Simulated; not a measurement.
**Ga16SbN15 (cell with a defect): density, localisation and related maps**

The calculation's input:

```
crystal:
  lattice:
    - [4.5484769843, 4.5484769843, -4.5484769843]
    - [-4.5484769843, -4.5484769843, -4.5484769843]
    - [-4.5484769843, 4.5484769843, 4.5484769843]
  atoms:
    - { symbol: Ga, position: [0.25, 0.0, 0.75] }
    - { symbol: Ga, position: [0.5, 0.75, 0.75] }
    - { symbol: Ga, position: [0.75, 0.5, 0.75] }
    - { symbol: Ga, position: [0.75, 0.0, 0.25] }
    - { symbol: Ga, position: [0.0, 1.0, 0.0] }
    - { symbol: Ga, position: [0.25, 0.75, 0.0] }
    - { symbol: Ga, position: [0.5, 0.5, 0.0] }
    - { symbol: Ga, position: [0.75, 0.25, 0.0] }
    - { symbol: Ga, position: [0.0, 0.25, 0.75] }
    - { symbol: Ga, position: [0.5, 0.0, 0.5] }
    - { symbol: Ga, position: [0.75, 0.75, 0.5] }
    - { symbol: Ga, position: [0.0, 0.75, 0.25] }
    - { symbol: Ga, position: [0.25, 0.5, 0.25] }
    - { symbol: Ga, position: [0.5, 0.25, 0.25] }
    - { symbol: Ga, position: [0.0, 0.5, 0.5] }
    - { symbol: Ga, position: [0.25, 0.25, 0.5] }
    - { symbol: Sb, position: [0.25, 0.0, 0.0] }
    - { symbol: "N", position: [0.5, 0.75, 0.0] }
    - { symbol: "N", position: [0.75, 0.5, 0.0] }
    - { symbol: "N", position: [0.75, 0.0, 0.5] }
    - { symbol: "N", position: [0.0, 0.0, 0.25] }
    - { symbol: "N", position: [0.25, 0.75, 0.25] }
    - { symbol: "N", position: [0.5, 0.5, 0.25] }
    - { symbol: "N", position: [0.75, 0.25, 0.25] }
    - { symbol: "N", position: [0.0, 0.25, 0.0] }
    - { symbol: "N", position: [0.5, 0.0, 0.75] }
    - { symbol: "N", position: [0.75, 0.75, 0.75] }
    - { symbol: "N", position: [0.0, 0.75, 0.5] }
    - { symbol: "N", position: [0.25, 0.5, 0.5] }
    - { symbol: "N", position: [0.5, 0.25, 0.5] }
    - { symbol: "N", position: [0.0, 0.5, 0.75] }
    - { symbol: "N", position: [0.25, 0.25, 0.75] }
  host:
    lattice:
      - [0.0, 2.2742384922, 2.2742384922]
      - [2.2742384922, 0.0, 2.2742384922]
      - [2.2742384922, 2.2742384922, 0.0]
    atoms:
      - { symbol: Ga, position: [0.0, 0.0, 0.0] }
      - { symbol: "N", position: [0.75, 0.75, 0.75] }
basis:
  ecutwfc: 420
  xc_grid: 2
kpoints:
  mp_grid: { grid: [2, 2, 2], shift: [0.5, 0.5, 0.5] }
hamiltonian:
  xc: pbe
scf:
  occupations: { method: gaussian, width: 0.01 }
output:
  forces: true
  stress: false
  eigenvalues: true
  charged_corrections:
    defect_position: [0.25, 0.0, 0.0]
    epsilon: [[10.9988, 0.0, 0.0], [0.0, 10.9988, 0.0], [0.0, 0.0, 10.9988]]
  write_density: true
  write_potential: true
  elf: true
  volumetric_format: npy
relax:
  adjacent_minimum: "off"
  f_tol: 0.025
  max_steps: 45
```

Launched as:

```sh
dft run input.yaml --threads 4 --pin off --max-ram 6144MiB --backend cpu --events-out ev --progress --plain --runs-dir out
```

The fields are those of the relaxed geometry.

Method: DFT PBE, scalar-relativistic, plane waves, PAW.

In a PAW calculation such maps are meaningful between the atoms, not at the nuclei.

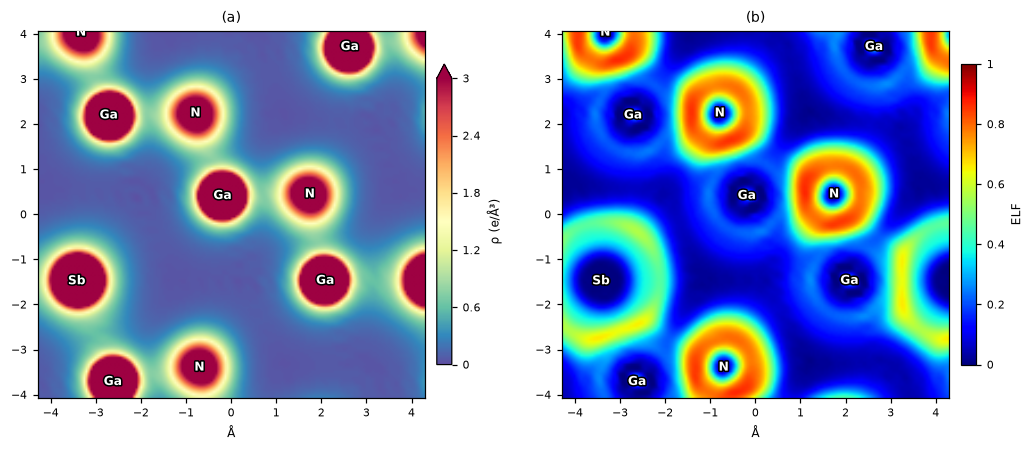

Figure 1. (a) valence pseudo-density; (b) ELF on the (100) plane of the calculation cell.

> What does the map show?

- The plane passes through Ga, Sb and N nuclei.
- Ga–Sb (2.38 Å): ρ is about 0.61 e/Å³ halfway; the ELF peaks at about 0.65 between the atoms.
- Between the atoms the lowest density in this plane is 0.02 e/Å³.

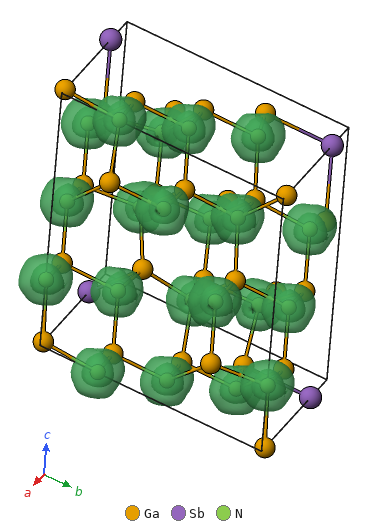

Figure 2. Isosurface of the ELF at 0.75 (green), seen slightly off an axis. Only the valence region is drawn (cores and ρ < 0.01 e/Å³ removed). Sticks mark near contacts.

> What do the ELF domains correspond to?

The surface consists of 15 regions wrapped around N (the valence shell of each), counted in one cell of 32 atoms. Any copies at cell faces, edges or corners count once. Along the contacts the grid gives the following. Ga–N (1.93 Å): the ELF peaks at about 0.85 in the valence shell of N, 0.6 Å from its nucleus, and is about 0.50 at the midpoint.

> Metal or insulator at this level of theory?

It is gapped, with a Kohn–Sham gap of 2.1 eV at the computed k-points, an upper bound to the gap of this method.

Run time: a run of the PBE relaxation behind this (32 atoms in its input) took 48 s of wall time on 4 threads of Arm Neoverse V1, with a peak memory of 1 GiB. The machine was shared, so the time is rough. The program was a development build.
